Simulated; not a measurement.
## Single-point calculation of MoWS4 (part 1 of 2)

- system: MoWS4 (6 atoms in the cell)
- method: DFT LDA+U+J, scalar-relativistic, plane waves, PAW, U = 4 eV, J = 0.7 eV on Mo atom 1 d; U = 4 eV, J = 0.7 eV on W atom 6 d, spin-polarised

The structure derives from a Materials Project entry. It belongs to a series of runs on one base structure; here: from atoms, default search. Figures and captions count atoms from 1; the log counts them from 0 in places.

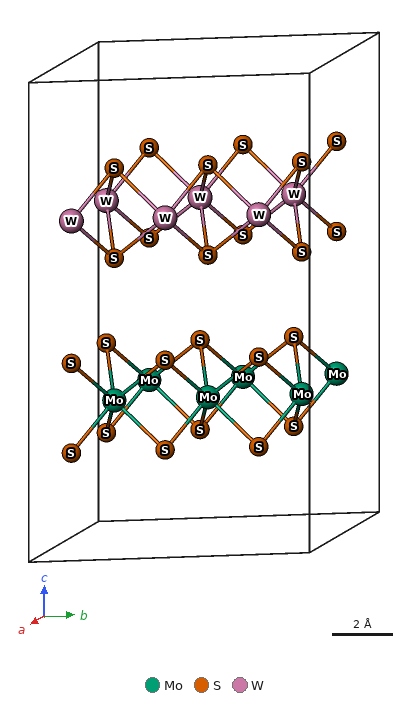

*The input geometry (ball-and-stick view of the 2 × 3 repeat of the cell, with the vacuum cut short, seen slightly off an axis).*

Near neighbours in the crystal (not all of them lie inside the picture): Mo has 6 S at 2.41 Å; S has 3 W at 2.41 Å; S has 3 Mo at 2.41 Å; W has 6 S at 2.41 Å.

### Input
```yaml
crystal:
  lattice:
    - [3.18488881, 0.0, 0.0]
    - [-1.5924444, 2.75819462, 0.0]
    - [0.0, 0.0, 21.61407786]
  atoms:
    - { symbol: Mo, position: [0.3333333333, 0.6666666667, 0.15108382], spin: 3.0 }
    - { symbol: S, position: [0.3333333333, 0.6666666667, 0.52289728] }
    - { symbol: S, position: [0.6666666667, 0.3333333333, 0.07936176] }
    - { symbol: S, position: [0.6666666667, 0.3333333333, 0.22283273] }
    - { symbol: S, position: [0.3333333333, 0.6666666667, 0.37864326] }
    - { symbol: W, position: [0.6666666667, 0.3333333333, 0.45078614], spin: -1.0 }
basis:
  ecutwfc: 420
  ecutrho_ratio: 4
kpoints:
  mp_grid: { grid: [7, 7, 1] }
hamiltonian:
  xc: lda
  hubbard:
    sites:
      - { site: 0, l: d, u: 4.0, j: 0.7 }
      - { site: 5, l: d, u: 4.0, j: 0.7 }
scf:
  occupations: { method: gaussian, width: 0.05 }
output:
  forces: true
  stress: true
  eigenvalues: true
  populations: true
  hubbard: { sites: [{ site: 0, l: d }, { site: 5, l: d }] }
  write_density: true
  write_potential: true
  elf: true
  volumetric_format: npy
magnetization:
  spin_polarized: true
```

Machine: 4 threads of Arm Neoverse V1, 24 GiB of memory available, shared host.

Command:
```bash
dft run input.yaml --threads 4 --pin off --max-ram 6144MiB --backend cpu --events-out ev --progress --plain --runs-dir out
```

### What the program printed
```
Mo: projections on atomic orbitals take those of the free atom [Ar 3d10] 4s2 4p6 4d5 5s1, of charge +0.00 (hamiltonian.pseudopotentials.projection_atoms); the dataset's partial waves leave at most 6.0e-6 of an orbital's norm unspanned inside its sphere
S: projections on atomic orbitals take those of the free atom [Ne] 3s2 3p4, of charge +0.00 (hamiltonian.pseudopotentials.projection_atoms); the dataset's partial waves leave at most 1.6e-7 of an orbital's norm unspanned inside its sphere
W: projections on atomic orbitals take those of the free atom [Kr 4d10 4f14] 5s2 5p6 5d4 6s2, of charge +0.00 (hamiltonian.pseudopotentials.projection_atoms); the dataset's partial waves leave at most 6.5e-5 of an orbital's norm unspanned inside its sphere
Engine: dft, aarch64-unknown-linux-gnu
Pseudopotentials: kind: paw
Pseudopotential: Mo, paw, valence charge 14, recommended cutoff 420 eV (normal), Mo.paw
Pseudopotential: S, paw, valence charge 6, recommended cutoff 420 eV (normal), S.paw
Pseudopotential: W, paw, valence charge 14, recommended cutoff 420 eV (normal), W.paw
Functional definition: SPW92
  exchange = slater_x
  correlation = pw_c
Crystal: 6 atoms, lattice volume = 189.870 Å³
Basis set: ecut = 420 eV, 3721 PW (Γ)
Bands: 34, of which v1, the nominal top of the filled ones, is band 26 counted from 1 (25 counted from 0)
Symmetry: 6 space group operations
Space group: P3m1 (ITA 156), of the structure as read, at distance tolerance 5.7e-5 Å
Magnetic group: BNS 156.49 (UNI 1279), of the structure as read, at distance tolerance 5.7e-5 Å
k-points: 8 of 49 (time reversal used)
Non-local potential: Mo, projectors of the file, l = 0: 3, l = 1: 2, l = 2: 2, l = 3: 1
Non-local potential: S, projectors of the file, l = 0: 2, l = 1: 2, l = 2: 2
Non-local potential: W, projectors of the file, l = 0: 3, l = 1: 2, l = 2: 2, l = 3: 1
PAW form: soft (Blöchl's): semilocal exchange-correlation on the pseudo side does not see the compensation charge
PAW frozen core: Mo, regenerated for the run's functional, and the local potential with it (the file was generated under x = pbe(κ = 0.804, μ = 0.2195149727645171), c = pbe(β = 0.06672455060314922))
PAW frozen core: S, regenerated for the run's functional, and the local potential with it (the file was generated under x = pbe(κ = 0.804, μ = 0.2195149727645171), c = pbe(β = 0.06672455060314922))
PAW frozen core: W, regenerated for the run's functional, and the local potential with it (the file was generated under x = pbe(κ = 0.804, μ = 0.2195149727645171), c = pbe(β = 0.06672455060314922))
PAW one-centre angular grid: Mo, 590 points (default); XC on 64 Gauss nodes
PAW one-centre angular grid: S, 110 points (default); XC on 64 Gauss nodes
PAW one-centre angular grid: W, 590 points (default); XC on 64 Gauss nodes
Starting moments: Σ|m| = 4 μB on 2 of 6 sites
Initial wavefunctions: pseudopotential atomic-orbital guess
Functional: x = slater, c = lda
SCF iter   1: F=—  HF=-18447.727554 eV  |F-HF|=—  |Δ(HF+E_count)|=         —  Δρ=5.52e-2 (↑5.52e-2 ↓3.57e-2)  dr2=7.06e0  dr2_m=2.61e0  M=0.509 μB ∫|m|=1.910 μB  β_m=0.30  ethr=3.10e-3  ⟨swp⟩=10.7  Hψ=3110  notcnv=0
preconditioner: auto → none  [insulator: Δε(μ)=0.096 eV  Ē_g=9.027 eV  σ=0.050 eV  W_gap=0.82  n_scr=14 (ndim 8)  ℏωp=16.2 eV  f_vac=0.402  D(μ)=2.08/eV (n_scr^D=8)  ε∞_Penn≈4.2]
SCF iter   2: F=—  HF=-18447.398278 eV  |F-HF|=—  |Δ(HF+E_count)|=   3.29e-1  Δρ=3.50e-2 (↑2.07e-2 ↓3.50e-2)  dr2=7.97e0  dr2_m=1.10e0  M=0.165 μB ∫|m|=2.109 μB  β_m=0.30  ethr=3.10e-3  ⟨swp⟩=3.3  Hψ=1231  notcnv=0  defer=36
SCF iter   3: F=—  HF=-18449.365643 eV  |F-HF|=—  |Δ(HF+E_count)|=    1.97e0  Δρ=3.51e-2 (↑3.51e-2 ↓2.00e-2)  dr2=7.02e1  dr2_m=5.71e-1  M=0.049 μB ∫|m|=2.419 μB  β_m=0.30  ethr=3.10e-3  ⟨swp⟩=3.2  Hψ=1050  notcnv=0  defer=43
SCF iter   4: F=—  HF=-18447.722014 eV  |F-HF|=—  |Δ(HF+E_count)|=    1.64e0  Δρ=1.95e-2 (↑1.85e-2 ↓1.95e-2)  dr2=5.18e0  dr2_m=4.88e-1  M=0.001 μB ∫|m|=1.625 μB  β_m=0.30  ethr=3.10e-3  ⟨swp⟩=3.2  Hψ=983  notcnv=0  defer=28
SCF iter   5: F=—  HF=-18447.664391 eV  |F-HF|=—  |Δ(HF+E_count)|=   5.76e-2  Δρ=1.63e-2 (↑1.58e-2 ↓1.63e-2)  dr2=1.81e-1  dr2_m=4.17e-1  M=0.004 μB ∫|m|=1.202 μB  β_m=0.30  ethr=3.10e-3  ⟨swp⟩=2.2  Hψ=781  notcnv=0  defer=28
SCF iter   6: F=—  HF=-18447.863912 eV  |F-HF|=—  |Δ(HF+E_count)|=   2.00e-1  Δρ=1.27e-2 (↑1.21e-2 ↓1.27e-2)  dr2=2.31e-1  dr2_m=2.55e-1  M=0.000 μB ∫|m|=0.997 μB  β_m=0.30  ethr=3.47e-4  ⟨swp⟩=3.2  Hψ=925  notcnv=0  defer=27
SCF iter   7: F=—  HF=-18447.981760 eV  |F-HF|=—  |Δ(HF+E_count)|=   1.18e-1  Δρ=1.01e-2 (↑8.94e-3 ↓1.01e-2)  dr2=2.06e-1  dr2_m=1.53e-1  M=0.000 μB ∫|m|=0.831 μB  β_m=0.30  ethr=3.47e-4  ⟨swp⟩=3.1  Hψ=884  notcnv=0  defer=24
SCF iter   8: F=—  HF=-18448.042062 eV  |F-HF|=—  |Δ(HF+E_count)|=   6.03e-2  Δρ=7.97e-3 (↑6.84e-3 ↓7.97e-3)  dr2=2.01e-2  dr2_m=9.52e-2  M=0.000 μB ∫|m|=0.692 μB  β_m=0.30  ethr=3.47e-4  ⟨swp⟩=2.8  Hψ=785  notcnv=0  defer=24
SCF iter   9: F=—  HF=-18448.088410 eV  |F-HF|=—  |Δ(HF+E_count)|=   4.63e-2  Δρ=6.04e-3 (↑5.77e-3 ↓6.04e-3)  dr2=7.11e-3  dr2_m=6.07e-2  M=0.000 μB ∫|m|=0.574 μB  β_m=0.30  ethr=3.87e-5  ⟨swp⟩=2.1  Hψ=738  notcnv=0  defer=24
Mixer restart at iter 9: flushing history
spin-set hold released at iteration 9 (site moments contracting): the magnetisation degrees of freedom join the quasi-Newton model from the next iteration; the mixer history was flushed
SCF iter  10: F=—  HF=-18448.118040 eV  |F-HF|=—  |Δ(HF+E_count)|=   2.96e-2  Δρ=5.01e-3 (↑5.01e-3 ↓4.53e-3)  dr2=4.86e-3  dr2_m=3.94e-2  M=0.000 μB ∫|m|=0.477 μB  β_m=0.65  ethr=1.37e-5  ⟨swp⟩=2.1  Hψ=817  notcnv=0  defer=24
SCF iter  11: F=—  HF=-18448.214938 eV  |F-HF|=—  |Δ(HF+E_count)|=   9.69e-2  Δρ=4.86e-3 (↑2.02e-3 ↓4.86e-3)  dr2=3.85e-1  dr2_m=8.38e-3  M=0.000 μB ∫|m|=0.250 μB  β_m=0.18  ethr=9.34e-6  ⟨swp⟩=3.3  Hψ=1474  notcnv=0  defer=23  recentre
SCF iter  12: F=—  HF=-18448.151228 eV  |F-HF|=—  |Δ(HF+E_count)|=   6.37e-2  Δρ=3.22e-3 (↑3.22e-3 ↓3.13e-3)  dr2=6.89e-3  dr2_m=1.74e-2  M=0.000 μB ∫|m|=0.330 μB  β_m=0.31  ethr=9.34e-6  ⟨swp⟩=3.2  Hψ=1371  notcnv=0  defer=23
SCF iter  13: F=—  HF=-18448.177567 eV  |F-HF|=—  |Δ(HF+E_count)|=   2.63e-2  Δρ=8.85e-4 (↑8.85e-4 ↓8.85e-4)  dr2=8.24e-3  dr2_m=1.22e-3  M=0.000 μB ∫|m|=0.076 μB  β_m=0.29  ethr=9.34e-6  ⟨swp⟩=2.2  Hψ=1019  notcnv=0  defer=31
SCF iter  14: F=—  HF=-18448.177767 eV  |F-HF|=—  |Δ(HF+E_count)|=   2.00e-4  Δρ=6.00e-4 (↑6.00e-4 ↓5.94e-4)  dr2=6.29e-4  dr2_m=5.88e-4  M=0.000 μB ∫|m|=0.049 μB  β_m=0.32  ethr=9.34e-6  ⟨swp⟩=1.9  Hψ=671  notcnv=0  defer=31
SCF iter  15: F=—  HF=-18448.178231 eV  |F-HF|=—  |Δ(HF+E_count)|=   4.65e-4  Δρ=3.88e-4 (↑3.88e-4 ↓3.65e-4)  dr2=1.36e-4  dr2_m=2.38e-4  M=0.000 μB ∫|m|=0.030 μB  β_m=0.41  ethr=1.21e-6  ⟨swp⟩=2.1  Hψ=749  notcnv=0  defer=31
SCF iter  16: F=—  HF=-18448.178563 eV  |F-HF|=—  |Δ(HF+E_count)|=   3.31e-4  Δρ=1.32e-4 (↑1.32e-4 ↓9.93e-5)  dr2=3.81e-5  dr2_m=2.08e-5  M=0.000 μB ∫|m|=0.010 μB  β_m=0.47  ethr=2.62e-7  ⟨swp⟩=2.8  Hψ=899  notcnv=0  defer=31
SCF iter  17: F=—  HF=-18448.178501 eV  |F-HF|=—  |Δ(HF+E_count)|=   6.13e-5  Δρ=9.43e-5 (↑6.41e-5 ↓9.43e-5)  dr2=1.51e-4  dr2_m=2.67e-6  M=0.000 μB ∫|m|=0.005 μB  β_m=0.35  ethr=7.32e-8  ⟨swp⟩=2.7  Hψ=994  notcnv=0  defer=31
SCF iter  18: F=—  HF=-18448.178486 eV  |F-HF|=—  |Δ(HF+E_count)|=   1.49e-5  Δρ=3.42e-5 (↑2.56e-5 ↓3.42e-5)  dr2=1.72e-6  dr2_m=1.42e-6  M=0.000 μB ∫|m|=0.004 μB  β_m=0.65  ethr=7.32e-8  ⟨swp⟩=2.0  Hψ=721  notcnv=0  defer=31
SCF iter  19: F=—  HF=-18448.178492 eV  |F-HF|=—  |Δ(HF+E_count)|=   5.46e-6  Δρ=1.54e-5 (↑1.34e-5 ↓1.54e-5)  dr2=3.89e-6  dr2_m=2.58e-7  M=0.000 μB ∫|m|=0.002 μB  β_m=0.63  ethr=3.30e-9  ⟨swp⟩=3.1  Hψ=1028  notcnv=0  defer=31
SCF iter  20: F=—  HF=-18448.178494 eV  |F-HF|=—  |Δ(HF+E_count)|=   2.32e-6  Δρ=2.05e-5 (↑2.02e-5 ↓2.05e-5)  dr2=1.46e-5  dr2_m=1.14e-7  M=0.000 μB ∫|m|=0.001 μB  β_m=0.43  ethr=3.30e-9  ⟨swp⟩=2.8  Hψ=883  notcnv=0  defer=31  recentre
SCF iter  21: F=—  HF=-18448.178492 eV  |F-HF|=—  |Δ(HF+E_count)|=   1.73e-6  Δρ=8.21e-6 (↑7.87e-6 ↓8.21e-6)  dr2=6.07e-7  dr2_m=8.81e-8  M=0.000 μB ∫|m|=0.001 μB  β_m=0.57  ethr=3.30e-9  ⟨swp⟩=2.7  Hψ=969  notcnv=0  defer=31
SCF iter  22: F=—  HF=-18448.178493 eV  |F-HF|=—  |Δ(HF+E_count)|=   4.27e-7  Δρ=4.59e-6 (↑4.58e-6 ↓4.59e-6)  dr2=3.48e-7  dr2_m=2.99e-8  M=0.000 μB ∫|m|=0.001 μB  β_m=0.66  ethr=1.17e-9  ⟨swp⟩=2.1  Hψ=707  notcnv=0  defer=31
SCF iter  23: F=—  HF=-18448.178493 eV  |F-HF|=—  |Δ(HF+E_count)|=   2.34e-7  Δρ=3.18e-6 (↑2.90e-6 ↓3.18e-6)  dr2=4.94e-7  dr2_m=5.59e-9  M=0.000 μB ∫|m|=0.000 μB  β_m=0.51  ethr=6.68e-10  ⟨swp⟩=2.0  Hψ=834  notcnv=0  defer=31
SCF iter  24: F=—  HF=-18448.178493 eV  |F-HF|=—  |Δ(HF+E_count)|=   2.62e-9  Δρ=2.70e-6 (↑2.70e-6 ↓2.03e-6)  dr2=1.90e-7  dr2_m=2.59e-9  M=0.000 μB ∫|m|=0.000 μB  β_m=0.38  ethr=6.68e-10  ⟨swp⟩=2.0  Hψ=689  notcnv=0  defer=31
iter 25 did not close the SCF: its close was put off for a magnetic moment that had not settled (scf_convergence_deferred on its scf_iter line)
SCF iter  25: F=-18448.178493 eV  HF=-18448.178493 eV  |F-HF|=1.44e-9  |Δ(HF+E_count)|=   1.53e-8  Δρ=9.82e-7 (↑9.82e-7 ↓7.77e-7)  dr2=3.60e-9  dr2_m=1.12e-9  M=0.000 μB ∫|m|=0.000 μB  β_m=0.49  ethr=1.92e-10  ⟨swp⟩=17.8  Hψ=4287  notcnv=0
iter 26 did not close the SCF: its close was put off for a magnetic moment that had not settled (scf_convergence_deferred on its scf_iter line)
SCF iter  26: F=-18448.178493 eV  HF=-18448.178493 eV  |F-HF|=9.53e-10  |Δ(HF+E_count)|=   2.74e-9  Δρ=4.74e-7 (↑4.74e-7 ↓4.69e-7)  dr2=1.52e-9  dr2_m=3.08e-10  M=0.000 μB ∫|m|=0.000 μB  β_m=0.52  ethr=6.93e-12  ⟨swp⟩=6.7  Hψ=3228  notcnv=0
iter 27 did not close the SCF: its close was put off for a magnetic moment that had not settled (scf_convergence_deferred on its scf_iter line)
SCF iter  27: F=-18448.178493 eV  HF=-18448.178493 eV  |F-HF|=2.67e-9  |Δ(HF+E_count)|=  7.75e-10  Δρ=4.31e-7 (↑4.31e-7 ↓3.64e-7)  dr2=3.08e-9  dr2_m=9.03e-11  M=0.000 μB ∫|m|=0.000 μB  β_m=0.40  ethr=2.93e-12  ⟨swp⟩=6.8  Hψ=3225  notcnv=0
SCF iter  28: F=-18448.178493 eV  HF=-18448.178493 eV  |F-HF|=7.28e-12  |Δ(HF+E_count)|=  2.36e-10  Δρ=1.57e-7 (↑1.36e-7 ↓1.57e-7)  dr2=7.59e-11  dr2_m=3.30e-11  M=0.000 μB ∫|m|=0.000 μB  ethr=2.93e-12  ⟨swp⟩=6.6  Hψ=3079  notcnv=0
SCF 1 converged in 28 iterations: F = -18448.178493 eV  dr2 = 7.59e-11
  greatest PAW one-centre occupation: 1.000 electrons in one spin orbital (limit 2), on the W atom at site 5 (counted from 0), in its partial waves of l = 0
```

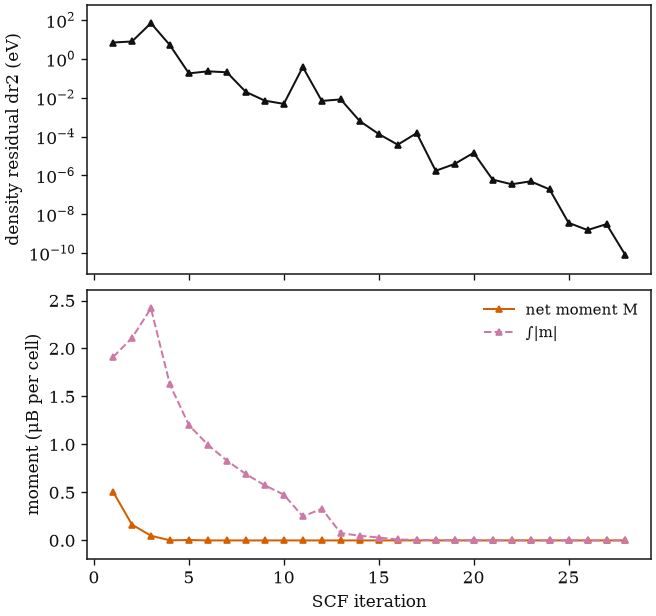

*Convergence of the self-consistent field: density residual dr2 and magnetic moment against the SCF iteration.*

The residual falls unevenly and jumps up by a factor of two or more 6 times on the way down. The net moment goes from 0.5 to 0.0 μB per cell, and ∫|m| falls to zero.

The run behind this (6 atoms in its input) needed 8.7 s of wall time on 4 threads of Arm Neoverse V1. The machine was shared with other jobs. The program was a development build.
